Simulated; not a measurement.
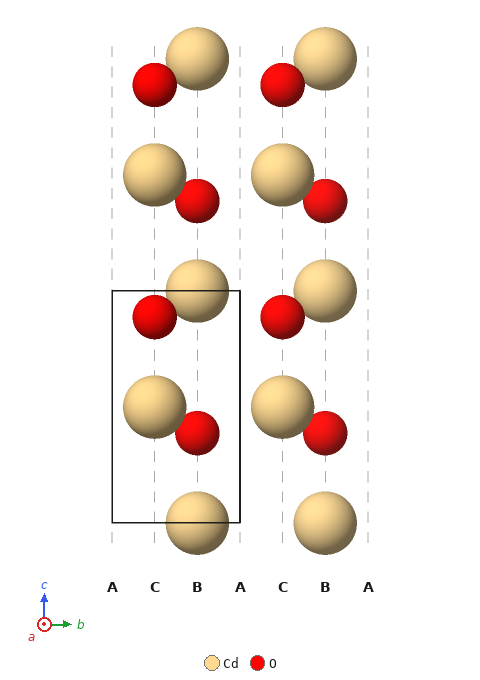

The picture looks along a close-packed row of the hexagonal mesh; c points upwards. The dashed lines mark the three columns A (0, 0), B (1/3, 2/3) and C (2/3, 1/3). The sequence starts with the first layer at or above the cell's origin.

The compound is CdO, taken as the input geometry of an electronic-structure calculation (not necessarily at equilibrium).

Give the sequence of layers in one repeat, with element and column.

Cd(B) – O(B) – Cd(C) – O(C) (four layers in 5.73 Å).

How are the O layers alone stacked?

O layers alone: BC, the hexagonal close-packed type.

Which positions between or in the O layers do the other atoms fill?

Cd: two tetrahedral sites in each hexagonal cell.

What short polytype symbol fits?

Polytype symbol 2H, the symbol of a tetrahedral polytype (number of double layers in the repeat and lattice).

Run time: the LDA cell relaxation behind this (4 atoms in its input) was stopped at its time limit after 2.3 min of wall time on one thread (processor not recorded). The program was a development build.
